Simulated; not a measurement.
**MnSb$_{4}$: density, localisation and related maps**

```
CELL_PARAMETERS angstrom
3.08050 0.00000 0.00000
0.00000 3.08050 0.00000
0.00000 0.00000 14.99420
ATOMIC_POSITIONS crystal
Sb 0.99235 0.00679 0.82053
Sb 0.99828 0.01082 0.60124
Sb 0.00534 0.99174 0.40228
Sb 0.99628 0.00368 0.18327
Mn 0.98548 0.99677 0.00081
```

Space group P1; a structure from a database of computed crystals, not necessarily the ambient phase; changed on purpose from its base cell (atoms moved at random by about 0.05 A); spin-polarised.

Level of theory: Kohn-Sham DFT of a periodic cell, PBE, built-in PAW.

The density is the valence pseudo-density of a PAW calculation; it isn't the true density close to the nuclei.

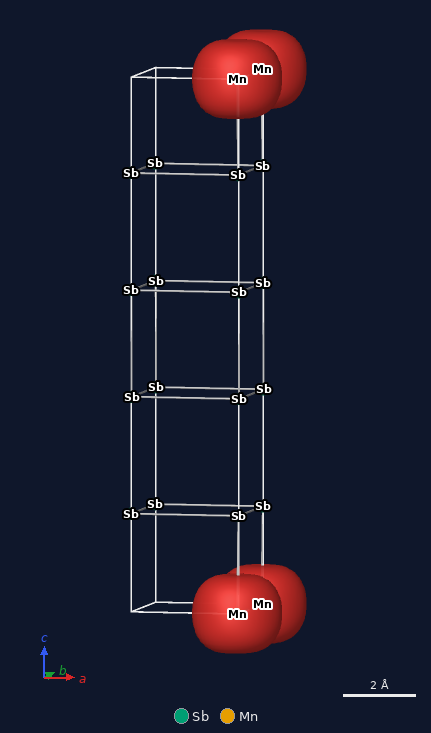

Figure 1. Isosurface of the spin density at +0.05 e/Å³ (red), seen at an oblique angle. Sticks mark near contacts.

> Describe the spin distribution.

The largest spin moments sit on Mn: +3.8 μB in one cell of 5 atoms: parallel main moments, as they must be, since the calculation's own cell holds one magnetic site. The cell of the calculation (5 atoms) carries 4.0 μB of net spin moment.

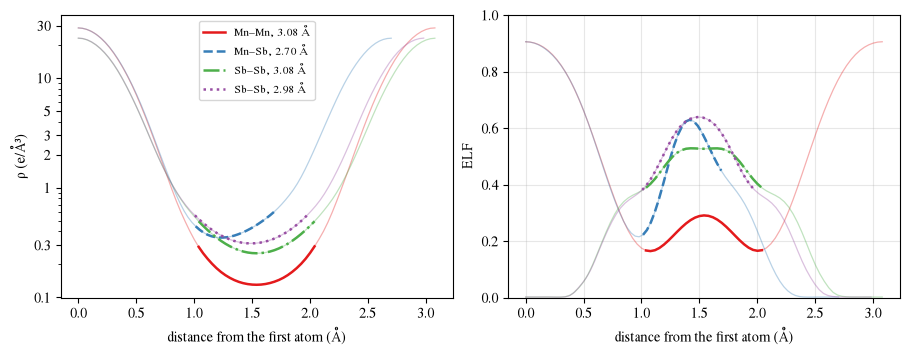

Figure 2. Valence charge density (pseudo) and ELF along straight lines between neighbouring atoms. Thin, pale parts lie inside the atomic spheres.

> Compare the contacts.

Mn–Mn (3.08 Å): the density is about 0.13 e/Å³ at the midpoint; the ELF is about 0.30 at the midpoint; no shared electron pair shows on this line.
Mn–Sb (2.70 Å): ρ is about 0.37 e/Å³ halfway; the ELF peaks at about 0.65 between the atoms.
Sb–Sb (3.08 Å): ρ is about 0.25 e/Å³ halfway; the ELF reaches about 0.55 near the midpoint.
Sb–Sb (2.98 Å): the density is about 0.31 e/Å³ at the midpoint; the ELF peaks at about 0.65 between the atoms.

> Does the calculation make it a metal, or give it a gap?

It is gapless in this calculation (a metal or semimetal).

Timing: the PBE single point behind this (5 atoms in its input) needed 2.6 min of wall time on 2 threads of Intel Xeon at 2.5 GHz (Skylake/Cascade Lake), with a peak memory of 0.98 GiB. Launch command: `dft run input.yaml --threads 2 --pin off --max-ram 5120MiB --backend cpu --events-out ev --progress --plain --runs-dir out`. The host was shared with other jobs. The program was a development build.
